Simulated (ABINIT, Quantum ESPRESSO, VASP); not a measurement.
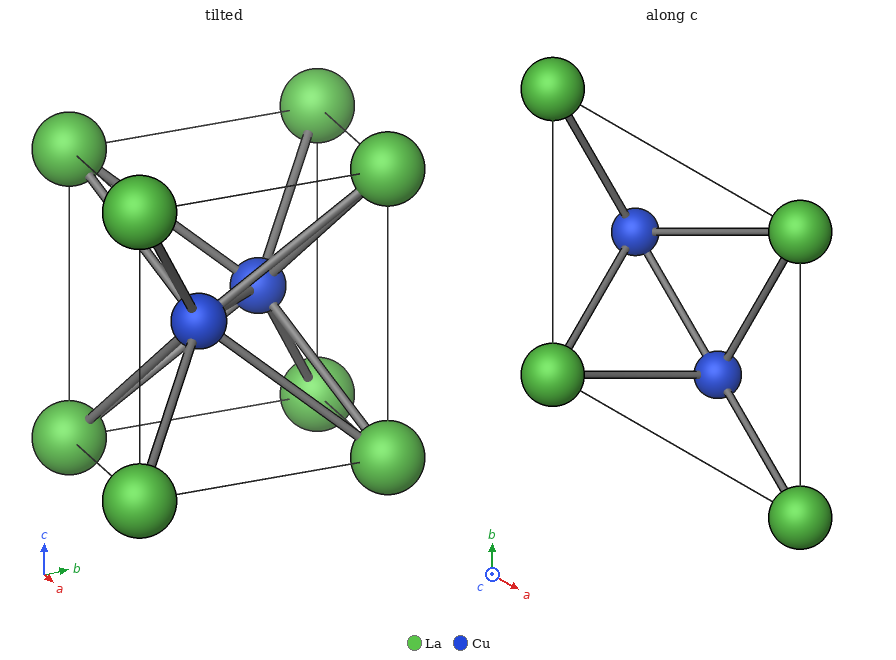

LaCu₂, AlB₂ type, space group P6/mmm (No. 191), a = 4.345 Å, b = 4.345 Å, c = 3.819 Å, α = 90.00°, β = 90.00°, γ = 120.00° (20.81 Å³/atom). Drawn in the ball-and-stick manner and seen slightly off an axis and along the c axis. The conventional unit cell is outlined; an atom on or near a face, edge or corner is repeated at each equivalent position. The cell is a structure as deposited in the Crystallography Open Database.

The cell was scaled uniformly, at fixed shape and fractional positions, in three programs or potential sets. Alike in all runs: functional PBE; k mesh 7 × 7 × 7 on the run's cell of 3 atoms; occupations fermi-dirac, width 0.05 eV; no spin polarisation; no spin-orbit coupling.

Energies from Quantum ESPRESSO (SSSP 1.3 efficiency):

| volume (Å³/atom) | E − E(lowest point) (meV/atom) |
| --- | --- |
| 19.564 | 23.89 |
| 19.981 | 11.52 |
| 20.397 | 3.70 |
| 20.813 | 0.00 |
| 21.229 | 0.02 |
| 21.646 | 3.40 |
| 22.062 | 9.82 |

What equilibrium volume and bulk modulus do these points give?

Answer. V0 = 21.02 Å³/atom, B0 = 68.7 GPa and B0′ = 4.1. V0 lies 1.0 % above the volume of the cell as given.

The same fit in all programs:

```tsv
program	V0 (Å³/atom)	B0 (GPa)	B0′
Quantum ESPRESSO (SSSP 1.3 efficiency)	21.02	68.7	4.1
VASP (PBE potentials, release 64 La, Cu)	21.04	67.9	4.1
ABINIT (JTH PAW PBE v2.0)	?	?	?
```

What does ABINIT (JTH PAW PBE v2.0) give?

Answer. V0 = 21.02 Å³/atom, B0 = 68.8 GPa and B0′ = 4.0. The other rows span 21.02 to 21.04 Å³/atom and 67.9 to 68.7 GPa.

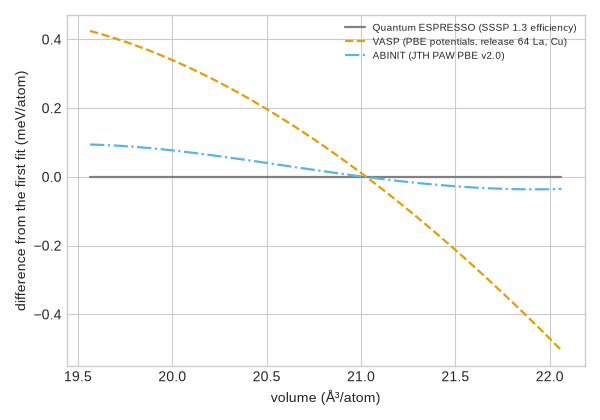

Each fitted curve, counted from its own minimum, less that of Quantum ESPRESSO (SSSP 1.3 efficiency). With one functional throughout, the spread comes from potentials, basis sets and numerical settings; B0′ is uncertain by a few tenths over so narrow a range.

Caveat: the cell was scaled at fixed shape and fractional positions, which overstates the stiffness of a crystal with free parameters, most of all of layers and chains.

Wall time of the runs with 3 atoms in the input: PBE equation of state in Quantum ESPRESSO, 15 min on one thread of Arm Neoverse V1. The hosts were shared with other jobs. Quantum ESPRESSO was version 7.5.
